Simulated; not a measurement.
# Geometry relaxation, with input and output: Li8Nb7O24 (part 2 of 3)

The same run, continued: Li8Nb7O24 (defect cell, 39 atoms in the cell); DFT PBE, scalar-relativistic, plane waves, PAW, spin-polarised; cutoff 420 eV, 3×3×3 k-mesh, Gaussian smearing of 0.05 eV, collinear spins. The structure derives from an entry of the Crystallography Open Database. The run did not end well. The run did not end well; see the last part.

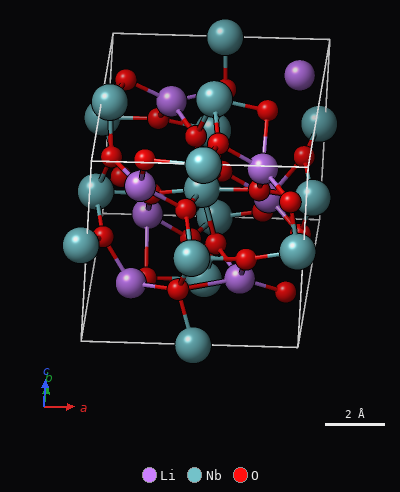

The geometry at step 19 of the log (ball-and-stick view of the cell of the calculation, seen at an oblique angle).

## The program's output, continued
```
relax step   8: F+E_penalty+E_count = -47147.02588237 eV  Δ(F+E_penalty+E_count) = -2.386e-2 eV  max|allowed force component| = 3.118e-1 eV/Å  Δτ_max = 0.1956 Å  (10 SCF iters, dr2 threshold 4.25e-5 eV, accepted)
SCF 9 converged in 9 iterations: F = -47147.065294 eV  dr2 = 5.32e-5
relax step   9: F+E_penalty+E_count = -47147.06529412 eV  Δ(F+E_penalty+E_count) = -3.941e-2 eV  max|allowed force component| = 2.361e-1 eV/Å  Δτ_max = 0.0454 Å  (9 SCF iters, dr2 threshold 9.72e-5 eV, accepted)
SCF 10 converged in 11 iterations: F = -47147.098793 eV  dr2 = 1.93e-5
relax step  10: F+E_penalty+E_count = -47147.09879315 eV  Δ(F+E_penalty+E_count) = -3.350e-2 eV  max|allowed force component| = 2.792e-1 eV/Å  Δτ_max = 0.2000 Å  (11 SCF iters, dr2 threshold 3.20e-5 eV, accepted)
SCF 11 converged in 7 iterations: F = -47147.124234 eV  dr2 = 3.65e-5
relax step  11: F+E_penalty+E_count = -47147.12423353 eV  Δ(F+E_penalty+E_count) = -2.544e-2 eV  max|allowed force component| = 2.252e-1 eV/Å  Δτ_max = 0.0315 Å  (7 SCF iters, dr2 threshold 4.47e-5 eV, accepted)
SCF 12 converged in 10 iterations: F = -47147.151424 eV  dr2 = 3.54e-6
relax step  12: F+E_penalty+E_count = -47147.15142396 eV  Δ(F+E_penalty+E_count) = -2.719e-2 eV  max|allowed force component| = 2.695e-1 eV/Å  Δτ_max = 0.0732 Å  (10 SCF iters, dr2 threshold 3.30e-5 eV, accepted)
SCF 13 converged in 12 iterations: F = -47147.137109 eV  dr2 = 8.75e-6
relax step  13: F+E_penalty+E_count = -47147.13710877 eV  Δ(F+E_penalty+E_count) = +1.432e-2 eV  max|allowed force component| = 4.465e-1 eV/Å  Δτ_max = 0.1908 Å  (12 SCF iters, dr2 threshold 4.73e-5 eV, rejected (line search))
SCF 14 converged in 14 iterations: F = -47147.195838 eV  dr2 = 3.60e-8
relax step  14: F+E_penalty+E_count = -47147.19583849 eV  Δ(F+E_penalty+E_count) = -4.441e-2 eV  max|allowed force component| = 3.812e-1 eV/Å  Δτ_max = 0.0909 Å  (14 SCF iters, accepted)
SCF 15 converged in 8 iterations: F = -47147.216698 eV  dr2 = 4.27e-5
relax step  15: F+E_penalty+E_count = -47147.21669756 eV  Δ(F+E_penalty+E_count) = -2.086e-2 eV  max|allowed force component| = 2.385e-1 eV/Å  Δτ_max = 0.0969 Å  (8 SCF iters, dr2 threshold 1.00e-4 eV, accepted)
SCF 16 converged in 9 iterations: F = -47147.271400 eV  dr2 = 1.96e-5
relax step  16: F+E_penalty+E_count = -47147.27139956 eV  Δ(F+E_penalty+E_count) = -5.470e-2 eV  max|allowed force component| = 2.798e-1 eV/Å  Δτ_max = 0.1500 Å  (9 SCF iters, dr2 threshold 2.23e-5 eV, accepted)
SCF 17 converged in 7 iterations: F = -47147.297853 eV  dr2 = 9.58e-6
relax step  17: F+E_penalty+E_count = -47147.29785336 eV  Δ(F+E_penalty+E_count) = -2.645e-2 eV  max|allowed force component| = 2.216e-1 eV/Å  Δτ_max = 0.0319 Å  (7 SCF iters, dr2 threshold 3.06e-5 eV, accepted)
SCF 18 converged in 8 iterations: F = -47147.322470 eV  dr2 = 2.90e-6
relax step  18: F+E_penalty+E_count = -47147.32246980 eV  Δ(F+E_penalty+E_count) = -2.462e-2 eV  max|allowed force component| = 2.671e-1 eV/Å  Δτ_max = 0.0872 Å  (8 SCF iters, dr2 threshold 3.08e-5 eV, accepted)
SCF 19 converged in 8 iterations: F = -47147.353580 eV  dr2 = 8.99e-6
relax step  19: F+E_penalty+E_count = -47147.35357983 eV  Δ(F+E_penalty+E_count) = -3.111e-2 eV  max|allowed force component| = 1.875e-1 eV/Å  Δτ_max = 0.0939 Å  (8 SCF iters, dr2 threshold 4.48e-5 eV, accepted)
SCF 20 converged in 8 iterations: F = -47147.409242 eV  dr2 = 6.52e-6
relax step  20: F+E_penalty+E_count = -47147.40924204 eV  Δ(F+E_penalty+E_count) = -5.566e-2 eV  max|allowed force component| = 2.935e-1 eV/Å  Δτ_max = 0.1955 Å  (8 SCF iters, dr2 threshold 1.73e-5 eV, accepted)
SCF 21 converged in 7 iterations: F = -47147.484064 eV  dr2 = 4.18e-5
relax step  21: F+E_penalty+E_count = -47147.48406433 eV  Δ(F+E_penalty+E_count) = -7.482e-2 eV  max|allowed force component| = 4.060e-1 eV/Å  Δτ_max = 0.1974 Å  (7 SCF iters, dr2 threshold 4.24e-5 eV, accepted)
SCF 22 converged in 7 iterations: F = -47147.581801 eV  dr2 = 3.72e-5
relax step  22: F+E_penalty+E_count = -47147.58180105 eV  Δ(F+E_penalty+E_count) = -9.774e-2 eV  max|allowed force component| = 4.999e-1 eV/Å  Δτ_max = 0.1944 Å  (7 SCF iters, dr2 threshold 1.00e-4 eV, accepted)
SCF 23 converged in 7 iterations: F = -47147.690226 eV  dr2 = 3.03e-5
relax step  23: F+E_penalty+E_count = -47147.69022562 eV  Δ(F+E_penalty+E_count) = -1.084e-1 eV  max|allowed force component| = 5.440e-1 eV/Å  Δτ_max = 0.1942 Å  (7 SCF iters, dr2 threshold 1.00e-4 eV, accepted)
SCF 24 converged in 7 iterations: F = -47147.807188 eV  dr2 = 4.21e-5
relax step  24: F+E_penalty+E_count = -47147.80718770 eV  Δ(F+E_penalty+E_count) = -1.170e-1 eV  max|allowed force component| = 4.947e-1 eV/Å  Δτ_max = 0.1946 Å  (7 SCF iters, dr2 threshold 1.00e-4 eV, accepted)
SCF 25 converged in 7 iterations: F = -47147.937740 eV  dr2 = 4.71e-5
relax step  25: F+E_penalty+E_count = -47147.93773954 eV  Δ(F+E_penalty+E_count) = -1.306e-1 eV  max|allowed force component| = 3.631e-1 eV/Å  Δτ_max = 0.1950 Å  (7 SCF iters, dr2 threshold 1.00e-4 eV, accepted)
SCF 26 converged in 7 iterations: F = -47148.007124 eV  dr2 = 4.10e-5
relax step  26: F+E_penalty+E_count = -47148.00712425 eV  Δ(F+E_penalty+E_count) = -6.938e-2 eV  max|allowed force component| = 3.164e-1 eV/Å  Δτ_max = 0.1930 Å  (7 SCF iters, dr2 threshold 7.10e-5 eV, accepted)
SCF 27 converged in 7 iterations: F = -47148.017125 eV  dr2 = 4.18e-5
relax step  27: F+E_penalty+E_count = -47148.01712474 eV  Δ(F+E_penalty+E_count) = -1.000e-2 eV  max|allowed force component| = 3.514e-1 eV/Å  Δτ_max = 0.1385 Å  (7 SCF iters, dr2 threshold 5.39e-5 eV, accepted)
SCF 28 converged in 9 iterations: F = -47147.936943 eV  dr2 = 8.74e-6
relax step  28: F+E_penalty+E_count = -47147.93694259 eV  Δ(F+E_penalty+E_count) = +8.018e-2 eV  max|allowed force component| = 4.035e-1 eV/Å  Δτ_max = 0.2000 Å  (9 SCF iters, dr2 threshold 9.38e-5 eV, rejected (line search))
SCF 29 converged in 12 iterations: F = -47148.049021 eV  dr2 = 7.82e-8
relax step  29: F+E_penalty+E_count = -47148.04902091 eV  Δ(F+E_penalty+E_count) = -3.190e-2 eV  max|allowed force component| = 1.061e-1 eV/Å  Δτ_max = 0.0737 Å  (12 SCF iters, accepted)
SCF iter   1: F=—  HF=-47148.054032 eV  |F-HF|=—  |Δ(HF+E_count)|=         —  Δρ=1.06e-3 (↑6.41e-4 ↓1.06e-3)  dr2=4.74e-3  dr2_m=1.14e-3  M=5.000 μB ∫|m|=5.393 μB  β_m=0.65  ethr=1.38e-5  ⟨swp⟩=2.1  Hψ=8592  notcnv=0  defer=978
preconditioner: auto → Resta (q_TF=auto, 2.526 Å⁻¹)  ε∞=5.5  [insulator: Δε(μ)=0.368 eV  Ē_g=11.860 eV  σ=0.050 eV  W_gap=1.00  n_scr=98 (ndim 8)  ℏωp=25.0 eV  f_vac=0.027  D(μ)=0.00/eV (n_scr^D=0)  ε∞_Penn≈5.5]
spin=Collinear: Resta preconditioning applied to the charge; magnetization (m = ρ↑ − ρ↓) channel mixes plain (no charge-response kernel on spin).
SCF iter   2: F=—  HF=-47148.053232 eV  |F-HF|=—  |Δ(HF+E_count)|=   8.00e-4  Δρ=4.32e-4 (↑3.16e-4 ↓4.32e-4)  dr2=1.12e-3  dr2_m=1.98e-4  M=5.000 μB ∫|m|=5.392 μB  β_m=0.56  ethr=1.83e-6  ⟨swp⟩=2.1  Hψ=7166  notcnv=0  defer=977
SCF iter   3: F=—  HF=-47148.053307 eV  |F-HF|=—  |Δ(HF+E_count)|=   7.52e-5  Δρ=2.41e-4 (↑1.65e-4 ↓2.41e-4)  dr2=3.68e-4  dr2_m=5.76e-5  M=5.000 μB ∫|m|=5.392 μB  β_m=0.63  ethr=4.31e-7  ⟨swp⟩=2.0  Hψ=7065  notcnv=0  defer=977
SCF iter   4: F=—  HF=-47148.053337 eV  |F-HF|=—  |Δ(HF+E_count)|=   2.99e-5  Δρ=6.17e-5 (↑4.71e-5 ↓6.17e-5)  dr2=3.57e-5  dr2_m=3.58e-6  M=5.000 μB ∫|m|=5.392 μB  β_m=0.70  ethr=1.42e-7  ⟨swp⟩=2.0  Hψ=7218  notcnv=0  defer=977
SCF iter   5: F=—  HF=-47148.053339 eV  |F-HF|=—  |Δ(HF+E_count)|=   1.61e-6  Δρ=2.80e-5 (↑2.33e-5 ↓2.80e-5)  dr2=8.64e-6  dr2_m=4.21e-7  M=5.000 μB ∫|m|=5.391 μB  β_m=0.73  ethr=1.38e-8  ⟨swp⟩=2.0  Hψ=7204  notcnv=0  defer=977
SCF iter   6: F=—  HF=-47148.053339 eV  |F-HF|=—  |Δ(HF+E_count)|=   6.61e-7  Δρ=1.55e-5 (↑1.34e-5 ↓1.55e-5)  dr2=3.11e-6  dr2_m=7.61e-8  M=5.000 μB ∫|m|=5.391 μB  β_m=0.68  ethr=3.34e-9  ⟨swp⟩=2.0  Hψ=7331  notcnv=0  defer=977
SCF iter   7: F=—  HF=-47148.053339 eV  |F-HF|=—  |Δ(HF+E_count)|=   9.38e-8  Δρ=4.74e-6 (↑3.70e-6 ↓4.74e-6)  dr2=2.26e-7  dr2_m=2.31e-8  M=5.000 μB ∫|m|=5.391 μB  β_m=0.81  ethr=1.20e-9  ⟨swp⟩=2.0  Hψ=6832  notcnv=0  defer=977
SCF iter   8: F=—  HF=-47148.053340 eV  |F-HF|=—  |Δ(HF+E_count)|=   1.46e-7  Δρ=2.80e-6 (↑2.06e-6 ↓2.80e-6)  dr2=9.02e-8  dr2_m=4.19e-9  M=5.000 μB ∫|m|=5.391 μB  β_m=0.83  ethr=8.73e-11  ⟨swp⟩=2.0  Hψ=8050  notcnv=0  defer=977
SCF iter   9: F=-47148.053340 eV  HF=-47148.053340 eV  |F-HF|=5.16e-8  |Δ(HF+E_count)|=   2.00e-8  Δρ=2.52e-6 (↑1.69e-6 ↓2.52e-6)  dr2=6.45e-8  dr2_m=2.38e-9  M=5.000 μB ∫|m|=5.391 μB  ethr=3.48e-11  ⟨swp⟩=1.2  Hψ=12206  notcnv=0
SCF 30 converged in 9 iterations: F = -47148.053340 eV  dr2 = 6.45e-8
relax step  30: F+E_penalty+E_count = -47148.05333951 eV  Δ(F+E_penalty+E_count) = -4.319e-3 eV  max|allowed force component| = 7.079e-2 eV/Å  Δτ_max = 0.0167 Å  (9 SCF iters, accepted)
```

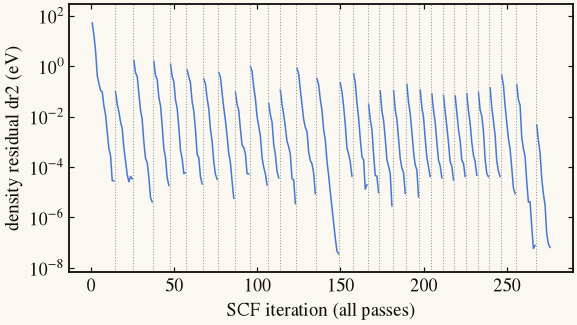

Convergence of the self-consistent field: density residual dr2 against the SCF iteration. The dotted lines part the SCF passes of the relaxation: geometry steps, rejected trials and re-solves on a re-selected basis. The 30 passes take 7 to 14 iterations each, 276 in all.

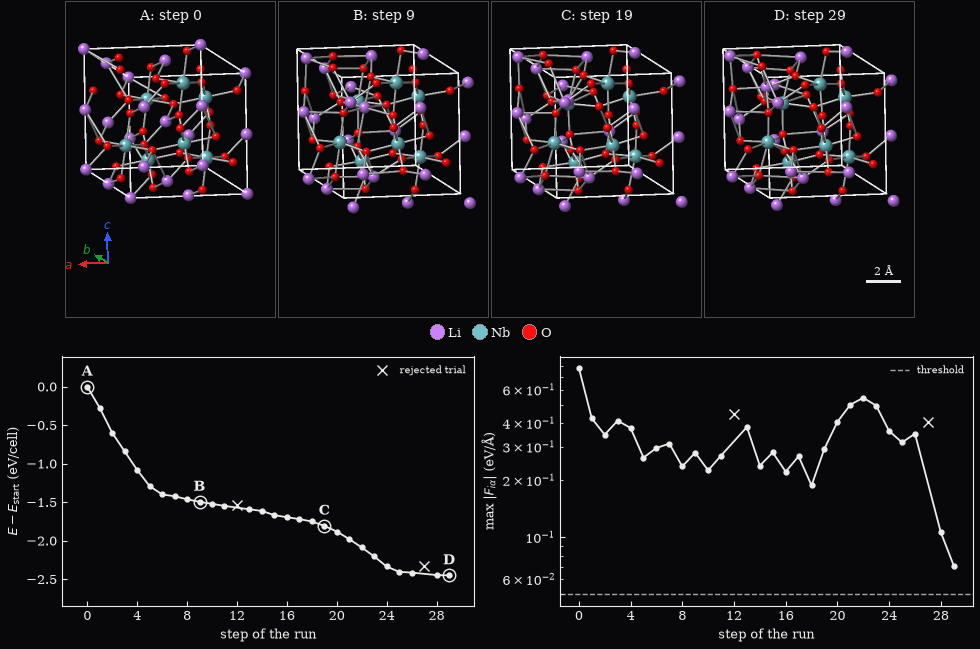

Frames of the relaxation (ball-and-stick view of the cell of the calculation (origin shifted), seen at an oblique angle) above the curves, on which the letters mark them (the first geometry is step 0 here and step 1 in the log).

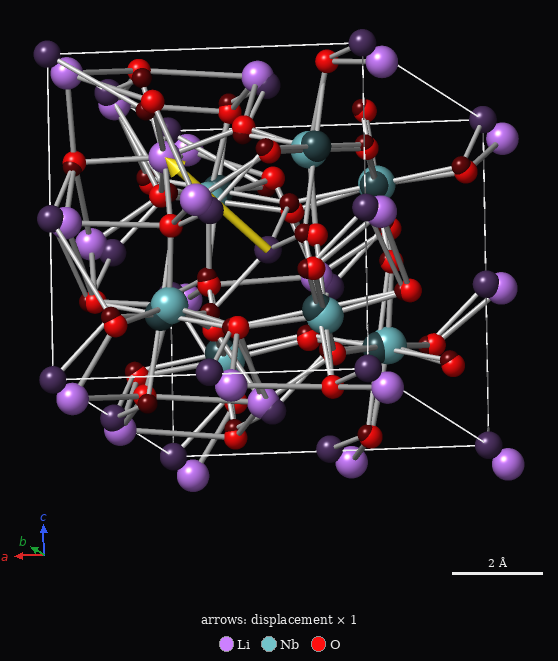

Start (faint) and end (solid) with the displacements as yellow arrows, at true length (ball-and-stick view of the cell of the calculation (origin shifted), seen at an oblique angle). The relaxation stopped without meeting its thresholds, so the last structure isn't shown to be converged. Over 29 geometry steps the energy falls by 2.450 eV per cell of the calculation. Largest force component: 0.78 eV/Å at the start, 0.071 eV/Å at the end. The line search rejected the trial steps at points 12, 27 (counted from 0) and went back. Li8 moves most: 3.18 Å. Largest moves by element: Li 3.18 Å, O 0.41 Å, Nb 0.36 Å. The cell stays as it was. Among the contacts that change: Li8–O22 4.794 → 2.024 Å, Li8–O17 4.778 → 2.329 Å, Li8–O24 4.821 → 2.445 Å, Li8–O27 1.923 → 4.089 Å. New near contacts form: Li2–O27 (2.76 → 2.12 Å), Li3–O23 (2.78 → 2.09 Å), Li4–O19 (2.80 → 2.07 Å), Li8–O22 (4.79 → 2.02 Å). Near contacts open: Li8–O19 (1.92 → 3.95 Å), Li8–O23 (1.92 → 3.97 Å), Li8–O27 (1.92 → 4.09 Å). Among the angles that change: O24–Li1–O32 126.0° → 161.7°, Li5–O24–Nb13 110.4° → 144.1°, O27–Nb14–O36 180.0° → 150.5°. (Atoms are counted from 1 in the order of the input.)

```
Step failed. What follows is not a result of the run: it is the report of the last solve that finished, which converged after 9 SCF iterations.
Magnetization: 5.0000 μB (132.0000 up, 127.0000 down)
Absolute magnetization: 5.3936 μB (∫|ρ↑−ρ↓|, with the PAW one-centre terms)
Spin contamination: 0.0267 ħ² per cell (⟨S²⟩ above its minimum at these occupations)
Per-site moments (μB) at R_I (Å): [(0.00014442176543812734, 0.795985053294858), (0.000377352671559061, 0.7885133683781508), (-0.00010296490722263004, 0.7929475865370008), (0.0003277982035929389, 0.786024045264095), (-0.0010349680950060322, 0.7755552532634648), (-0.0008396831520262497, 0.7666437882757681), (0.0008236778534997032, 0.8026176081167518), (-3.317883328647799e-5, 0.7811923252122455), (-0.0027252009575229113, 0.7731494113042846), (-0.00401924192548647, 0.7718163533665343), (-0.007697038625437094, 0.7879876756570035), (-0.007346351027584107, 0.7515794382741848), (-0.012014011757387493, 0.7450037698844679), (-0.013029186108604573, 0.7451892579419853), (-0.0017098156985392696, 0.7720018573492422), (0.010173780114321428, 0.7731494113042846), (0.9287866577354618, 0.7666437882757681), (0.015389657002274506, 0.7990256800777142), (0.0887154763885284, 0.791668084906654), (0.013641367531178691, 0.7755552532634648), (0.012697585548763471, 0.7801767627125485), (0.7821312076178518, 0.8026176081167518), (0.29591819750281184, 0.8212278656204635), (0.962383971638073, 0.7848937054283082), (0.036967419894689595, 0.7754274883589236), (0.011355079017308528, 0.7720018573492422), (0.2695469607256442, 0.8181861921515892), (0.04421769946169796, 0.8011556035956554), (0.055345993666561004, 0.7515794382741848), (0.03086095609546361, 0.7879876756570035), (0.24886634795709736, 0.823140808375173), (0.043247292477011166, 0.7954344056914607), (0.32445008014851645, 0.8067934397148973), (0.05130918044558404, 0.7451892579419853), (0.020708102762814325, 0.7812996413987406), (0.047323421117122545, 0.7972016263474241), (0.012899710352562878, 0.7718163533665343), (0.05902043882214397, 0.8083080288312594), (0.09708332224134346, 0.7450037698844679)]
Free energy (F): -47148.053340 eV
Harris-Foulkes:  -47148.053340 eV  (|F-HF|=5.16e-8)
Internal energy: -47148.053340 eV  (E = F + TS)
E sigma→0 (E₀):  -47148.053340 eV
Fermi energy:    6.976426 eV
--- Per-component energies (eV) ---
  E_band       = -2042.404779
  E_kinetic    = 7152.074530
  E_local      = -16693.208283  (includes V_loc(G=0)·N_el)
  E_nonlocal   = 1691.950462
  E_hartree    = 5686.208685
  E_xc         = -3092.933794
  E_vxc        = -3869.103046  (∫ρ·V_xc dr)
  E_paw        = -25463.414452  (= ΣΔE_a)
  E_vpaw       = -1696.593429  (= ΣTr[D̂ρ^β])
  E_aug_tail   = 0.058466  (compensation charges beyond the density's cutoff)
  E_ewald      = -16428.788955
  E_smearing   = -0.000000  (= −TS)
  E_closure    = -0.000000  (closes the sum)
  Σ components = -47148.053340   (vs F -47148.053340, Δ=0.00e0)
```

Timing: a run of the calculation behind this (39 atoms in its input) lasted 32 min of wall time on 4 threads of Arm Neoverse V2, with a peak memory of 2.6 GiB. Launch command: `dft run input.yaml --threads 4 --pin off --max-ram 10240MiB --backend cpu --events-out ev --progress --plain --runs-dir out`. The host was shared with other jobs. The program was a development build.
